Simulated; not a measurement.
## Run report: TaN, single-point calculation (part 2 of 2)

Continued. System: TaN (P6₃/mmc, 48 atoms in the cell). Method: DFT PBE, scalar-relativistic, plane waves, PAW, no spin polarisation; cutoff 420 eV, 2×2×2 k-mesh, Gaussian smearing of 0.05 eV. The structure derives from an entry of the Crystallography Open Database.

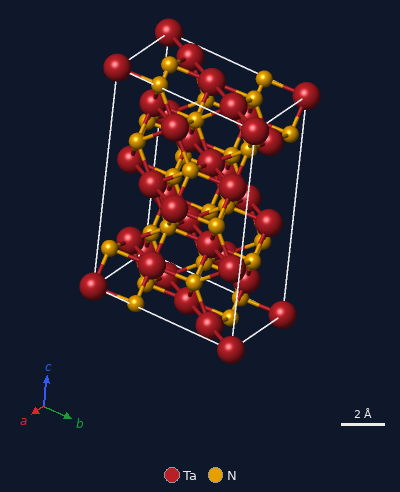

**Figure 1.** The structure as given in the input (ball-and-stick view of the cell of the calculation, seen slightly off an axis).

Output, continued:
```
--- Forces (eV/Å), atoms counted from 1 ---
  atom   1  Ta     0.00000000    -0.00000000     0.00000000
  atom   2  Ta     0.00000000    -0.00000000     0.00000000
  atom   3  Ta    -0.00000000    -0.00000000    -0.00000000
  atom   4  Ta    -0.00000000    -0.00000000    -0.00000000
  atom   5  Ta     0.00000000     0.00000000    -0.00000000
  atom   6  Ta     0.00000000     0.00000000    -0.00000000
  atom   7  Ta     0.00000000     0.00000000     0.00000000
  atom   8  Ta    -0.00000000     0.00000000     0.00000000
  atom   9  Ta     0.00000000     0.00000000     0.00000000
  atom  10  Ta    -0.00000000    -0.00000000     0.00000000
  atom  11  Ta    -0.00000000     0.00000000     0.00000000
  atom  12  Ta    -0.00000000     0.00000000     0.00000000
  atom  13  Ta     0.00000000     0.00000000     0.00000000
  atom  14  Ta     0.00000000     0.00000000     0.00000000
  atom  15  Ta    -0.00000000     0.00000000    -0.00000000
  atom  16  Ta     0.00000000    -0.00000000    -0.00000000
  atom  17  Ta    -0.00000000    -0.00000000     0.00000000
  atom  18  Ta     0.00000000     0.00000000    -0.00000000
  atom  19  Ta     0.00000000    -0.00000000     0.00000000
  atom  20  Ta     0.00000000     0.00000000    -0.00000000
  atom  21  Ta     0.00000000    -0.00000000     0.00000000
  atom  22  Ta     0.00000000     0.00000000     0.00000000
  atom  23  Ta     0.00000000    -0.00000000     0.00000000
  atom  24  Ta     0.00000000    -0.00000000    -0.00000000
  atom  25  N     -0.09034658     0.05216162     0.00000000
  atom  26  N     -0.09034658     0.05216162     0.00000000
  atom  27  N     -0.09034658     0.05216162     0.00000000
  atom  28  N     -0.09034658     0.05216162     0.00000000
  atom  29  N     -0.09034658     0.05216162     0.00000000
  atom  30  N     -0.09034658     0.05216162     0.00000000
  atom  31  N     -0.09034658     0.05216162     0.00000000
  atom  32  N     -0.09034658     0.05216162     0.00000000
  atom  33  N     -0.09034658     0.05216162     0.00000000
  atom  34  N     -0.09034658     0.05216162     0.00000000
  atom  35  N     -0.09034658     0.05216162     0.00000000
  atom  36  N     -0.09034658     0.05216162     0.00000000
  atom  37  N      0.09034658    -0.05216162    -0.00000000
  atom  38  N      0.09034658    -0.05216162    -0.00000000
  atom  39  N      0.09034658    -0.05216162    -0.00000000
  atom  40  N      0.09034658    -0.05216162    -0.00000000
  atom  41  N      0.09034658    -0.05216162    -0.00000000
  atom  42  N      0.09034658    -0.05216162    -0.00000000
  atom  43  N      0.09034658    -0.05216162    -0.00000000
  atom  44  N      0.09034658    -0.05216162    -0.00000000
  atom  45  N      0.09034658    -0.05216162    -0.00000000
  atom  46  N      0.09034658    -0.05216162    -0.00000000
  atom  47  N      0.09034658    -0.05216162    -0.00000000
  atom  48  N      0.09034658    -0.05216162     0.00000000
  max |Σ_I F_I| component: 5.41e-16 eV/Å
--- Band table (eV; the first three rows and the last of 5) ---
  k-point 0: bands = ["-45.9143", "-45.8804", "-45.8804", "-45.8600", "-45.8532", "-45.8532", "-45.7307", "-45.7307", "-45.7307", "-45.7307", ... 54 levels left out ..., "-12.5116", "-12.4672", "-12.4672", "-12.4565", "-12.4565", "-12.3915", "-12.3915", "-12.3475", "-12.3368", "-12.3363", "-12.3363", "-12.3363", "-12.3363", "-12.3170", "-12.3170", "-12.3170", "-12.3170", "-12.3170", "-12.3170", "-12.3170", "-12.3170", "-12.1302", "-12.0976", "-12.0976", "-11.9721", "-11.9613", "-11.1666", "-11.1118", "-11.1118",
      "-11.0783", "-11.0675", "-11.0675", "3.9852", "5.0961", "5.5594", "5.5594", "6.0188", "6.0188", "6.0188", "6.0188", "6.0188", "6.0188", "6.0188", "6.0188", "6.1466", "6.1466", "6.1620", "6.1620", "6.1620", "6.1620", "6.1871", "6.1871", "6.1893", "6.1893", "7.3546", "7.3574", "12.6221", "12.8399", "14.2402", "14.2402", "14.2402", "14.2402", "14.2791", "14.2791", "14.3609", "14.3609", "14.3609", "14.3609", "14.3609",
      "14.3609", "14.3609", "14.3609", "14.4131", "14.4131", "14.4148", "14.4148", "14.5070", "14.5070", "14.7343", "14.9451", "14.9674", "14.9674", "15.0588", "15.0674", "15.7396", "15.7396", "16.0415", "16.0415", "16.0415", "16.0415", "16.0415", "16.0415", "16.0415", "16.0415", "16.2603", "16.2603", "16.3152", "16.3152", "16.3160", "16.3160", "16.5746", "16.5746", "16.5897", "16.5897", "16.5897", "16.5897", "16.8738", "16.8738", "16.8738",
      "16.8738", "17.1746", "17.1746", "17.1974", "17.6674", "17.7773", "17.8098", "18.0239", "18.0239", "18.0239", "18.0239", "18.0239", "18.0239", "18.0239", "18.0239", "18.5698", "18.8337", "18.8337", "18.8436", "18.8436", "19.3075", "19.3154", "19.3382", "21.0912", "21.0912", "21.1018", "21.1050", "21.4094", "21.4094", "21.4094", "21.4094", "21.5956", "21.5956", "21.5956", "21.5956", "21.5956", "21.5956", "21.5956", "21.5956", "22.3479",
      "22.3483", "22.9011", "22.9011", "22.9266", "22.9266", "22.9266", "22.9266", "22.9266", "22.9266", "22.9266", "22.9266", "23.1842", "23.2999", "23.2999", "23.3033", "23.3033", "24.0526", "24.0526", "24.1668", "24.1668", "24.4881", "24.8430", "24.8430", "25.0315", "25.0315", "25.0328", "25.0328", "25.3621", "25.3621", "25.3621", "25.3621", "25.3621", "25.3621", "25.3621", "25.3621", "25.3632", "25.7537", "25.9333", "25.9333", "25.9333",
      "25.9333", "26.2634", "26.2634", "26.2634", "26.2634", "26.8276", "26.8646", "26.8646", "27.2988", "27.3772", "27.3772"]
  k-point 1: bands = ["-45.9039", "-45.9039", "-45.8600", "-45.8600", "-45.8568", "-45.8568", "-45.7371", "-45.7371", "-45.7371", "-45.7371", ... 54 levels left out ..., "-12.5503", "-12.5503", "-12.5319", "-12.5319", "-12.3796", "-12.3796", "-12.3433", "-12.3433", "-12.3433", "-12.3433", "-12.3433", "-12.3433", "-12.3433", "-12.3433", "-12.2635", "-12.2635", "-12.2551", "-12.2551", "-12.2551", "-12.2551", "-12.2473", "-12.2473", "-12.1124", "-12.1124", "-11.9947", "-11.9947", "-11.1498", "-11.1498", "-11.0786",
      "-11.0786", "-11.0733", "-11.0733", "4.4625", "4.4625", "5.4545", "5.4545", "5.8237", "5.8237", "5.9255", "5.9255", "5.9255", "5.9255", "6.1366", "6.1366", "6.1366", "6.1366", "6.1366", "6.1366", "6.1366", "6.1366", "6.4021", "6.4021", "6.9102", "6.9102", "6.9437", "6.9437", "13.1180", "13.1180", "13.4714", "13.4714", "13.5970", "13.5970", "14.2595", "14.2595", "14.2595", "14.2595", "14.2595", "14.2595", "14.2595",
      "14.2595", "14.2735", "14.2735", "14.2735", "14.2735", "14.5792", "14.5792", "14.8389", "14.8389", "15.1986", "15.1986", "15.2979", "15.2979", "15.4770", "15.4770", "15.6254", "15.6254", "15.9758", "15.9758", "16.1970", "16.1970", "16.2154", "16.2154", "16.2154", "16.2154", "16.2154", "16.2154", "16.2154", "16.2154", "16.2996", "16.2996", "16.6652", "16.6652", "16.6652", "16.6652", "17.2091", "17.2091", "17.2374", "17.2374", "17.4983",
      "17.4983", "17.4983", "17.4983", "17.4983", "17.4983", "17.4983", "17.4983", "17.5676", "17.5676", "17.5676", "17.5676", "18.0489", "18.0489", "18.0782", "18.0782", "18.1196", "18.1196", "18.1574", "18.1574", "18.4058", "18.4058", "19.8860", "19.8860", "20.0121", "20.0121", "21.3832", "21.3832", "21.3832", "21.3832", "21.3923", "21.3923", "21.3923", "21.3923", "21.3923", "21.3923", "21.3923", "21.3923", "21.8491", "21.8491", "22.2911",
      "22.2911", "22.9961", "22.9961", "23.1717", "23.1717", "23.4900", "23.4900", "23.7072", "23.7072", "23.7642", "23.7642", "23.7642", "23.7642", "23.9730", "23.9730", "24.2197", "24.2197", "24.3294", "24.3294", "24.3294", "24.3294", "24.4104", "24.4104", "24.4104", "24.4104", "24.4104", "24.4104", "24.4104", "24.4104", "24.4249", "24.4249", "24.8826", "24.8826", "25.6785", "25.6785", "25.8525", "25.8525", "25.8525", "25.8525", "25.8525",
      "25.8525", "25.8525", "25.8525", "26.5185", "26.5185", "26.8391", "26.8391", "27.1518", "27.1518", "27.1518", "27.1518"]
  k-point 2: bands = ["-45.8600", "-45.8600", "-45.8435", "-45.8435", "-45.8234", "-45.8234", "-45.8234", "-45.8234", "-45.8167", "-45.8167", ... 54 levels left out ..., "-12.4087", "-12.4087", "-12.3851", "-12.3851", "-12.3423", "-12.3423", "-12.3333", "-12.3333", "-12.3086", "-12.3086", "-12.1995", "-12.1995", "-12.1907", "-12.1907", "-12.1679", "-12.1679", "-12.1043", "-12.1043", "-12.0613", "-12.0613", "-11.6650", "-11.6650", "-11.6273", "-11.6273", "-11.5827", "-11.5827", "-11.5825", "-11.5825", "-11.5677",
      "-11.5677", "-11.5610", "-11.5610", "4.8276", "4.8276", "5.4237", "5.4237", "5.6082", "5.6082", "5.6086", "5.6086", "5.6885", "5.6885", "5.9634", "5.9634", "6.2974", "6.2974", "6.3806", "6.3806", "6.5288", "6.5288", "6.5878", "6.5878", "6.5887", "6.5887", "6.7456", "6.7456", "13.6373", "13.6373", "13.7152", "13.7152", "13.7208", "13.7208", "13.7904", "13.7904", "14.0263", "14.0263", "14.1579", "14.1579", "14.7447",
      "14.7447", "14.8159", "14.8159", "14.8160", "14.8160", "14.8827", "14.8827", "14.9096", "14.9096", "15.3323", "15.3323", "15.3470", "15.3470", "15.3528", "15.3528", "15.5052", "15.5052", "15.5633", "15.5633", "15.6819", "15.6819", "15.8940", "15.8940", "16.0939", "16.0939", "16.3311", "16.3311", "16.4315", "16.4315", "16.4907", "16.4907", "16.7058", "16.7058", "16.7068", "16.7068", "16.8290", "16.8290", "16.9291", "16.9291", "17.1972",
      "17.1972", "17.1996", "17.1996", "17.2057", "17.2057", "17.6893", "17.6893", "17.7025", "17.7025", "17.7421", "17.7421", "17.7430", "17.7430", "17.7588", "17.7588", "17.8158", "17.8158", "18.2269", "18.2269", "19.3872", "19.3872", "19.5549", "19.5549", "19.5609", "19.5609", "20.0690", "20.0690", "20.4368", "20.4368", "20.8074", "20.8074", "21.5201", "21.5201", "22.4185", "22.4185", "22.5192", "22.5192", "22.6518", "22.6518", "22.6547",
      "22.6547", "22.6948", "22.6948", "23.0179", "23.0179", "23.1487", "23.1487", "23.2384", "23.2384", "23.3738", "23.3738", "23.4762", "23.4762", "23.8031", "23.8031", "23.8044", "23.8044", "23.8558", "23.8558", "23.9922", "23.9922", "24.7709", "24.7709", "24.9185", "24.9185", "25.1037", "25.1037", "25.1090", "25.1090", "25.2026", "25.2026", "25.5904", "25.5904", "25.8321", "25.8321", "25.8337", "25.8337", "26.0764", "26.0764", "26.3489",
      "26.3489", "26.3843", "26.3843", "26.8629", "26.8629", "27.3598", "27.3598", "27.4265", "27.4265", "27.4390", "27.4390"]
  k-point 4: bands = ["-45.8804", "-45.8804", "-45.8804", "-45.8804", "-45.8600", "-45.8600", "-45.7628", "-45.7628", "-45.7307", "-45.7307", ... 54 levels left out ..., "-12.5403", "-12.5403", "-12.5194", "-12.5194", "-12.5194", "-12.5194", "-12.3835", "-12.3835", "-12.3835", "-12.3835", "-12.3443", "-12.3443", "-12.3093", "-12.3093", "-12.3093", "-12.3093", "-12.1639", "-12.1639", "-12.1531", "-12.1531", "-12.1222", "-12.1222", "-12.1057", "-12.1057", "-12.1057", "-12.1057", "-11.1117", "-11.1117", "-11.1117",
      "-11.1117", "-11.0784", "-11.0784", "5.0964", "5.0964", "5.4703", "5.4703", "5.5580", "5.5580", "5.5580", "5.5580", "6.0186", "6.0186", "6.0186", "6.0186", "6.1485", "6.1485", "6.1485", "6.1485", "6.1623", "6.1623", "6.3002", "6.3002", "6.3002", "6.3002", "7.3567", "7.3567", "12.6158", "12.6158", "14.2429", "14.2429", "14.3580", "14.3580", "14.3580", "14.3580", "14.5101", "14.5101", "14.5101", "14.5101", "14.5800",
      "14.5800", "14.5800", "14.5800", "14.7357", "14.7357", "14.9514", "14.9514", "14.9663", "14.9663", "14.9663", "14.9663", "15.5970", "15.5970", "15.7396", "15.7396", "15.7396", "15.7396", "16.0461", "16.0461", "16.0461", "16.0461", "16.0947", "16.0947", "16.0947", "16.0947", "16.2581", "16.2581", "16.2581", "16.2581", "16.5671", "16.5671", "16.5747", "16.5747", "16.5759", "16.5759", "16.5759", "16.5759", "16.5836", "16.5836", "16.8125",
      "16.8125", "16.8125", "16.8125", "16.8760", "16.8760", "17.1721", "17.1721", "17.1721", "17.1721", "17.1940", "17.1940", "17.7844", "17.7844", "17.8086", "17.8086", "18.0223", "18.0223", "18.0223", "18.0223", "18.5751", "18.5751", "18.8405", "18.8405", "18.8405", "18.8405", "21.4034", "21.4034", "21.5993", "21.5993", "21.5993", "21.5993", "22.5330", "22.5330", "22.5330", "22.5330", "22.8996", "22.8996", "22.8996", "22.8996", "22.9289",
      "22.9289", "22.9289", "22.9289", "22.9701", "22.9701", "22.9774", "22.9774", "22.9804", "22.9804", "23.1857", "23.1857", "24.0505", "24.0505", "24.0505", "24.0505", "24.1716", "24.1716", "24.1716", "24.1716", "24.2488", "24.2488", "24.2488", "24.2488", "24.4832", "24.4832", "24.8436", "24.8437", "24.8437", "24.8437", "25.3545", "25.3545", "25.3545", "25.3545", "25.3607", "25.3607", "25.4875", "25.4875", "25.4875", "25.4875", "25.9384",
      "25.9384", "26.2661", "26.2661", "26.8345", "26.8345", "26.8600", "26.8600", "26.8600", "26.8600", "27.3789", "27.3789"]
```

Summary:

| quantity | value |
| --- | --- |
| outcome | converged |
| space group (tolerance 0.01 Å) | P6₃/mmc (194) |
| electrons treated | 432 |
| free energy | −247601.0523 eV |
| Fermi energy | 22.931 eV |
| gap on the k-point mesh | none (metallic) |
| largest force (length of the vector) | 0.104 eV/Å |
| hardware | 8 threads of Arm Neoverse N1, 98 GiB of memory available, shared host |
| wall time | 11 s (CPU time 80 s) |
| peak memory | 2.9 GiB |

The program warns: the structure was made exactly symmetric. Spin–orbit coupling is left out, which matters for Ta.
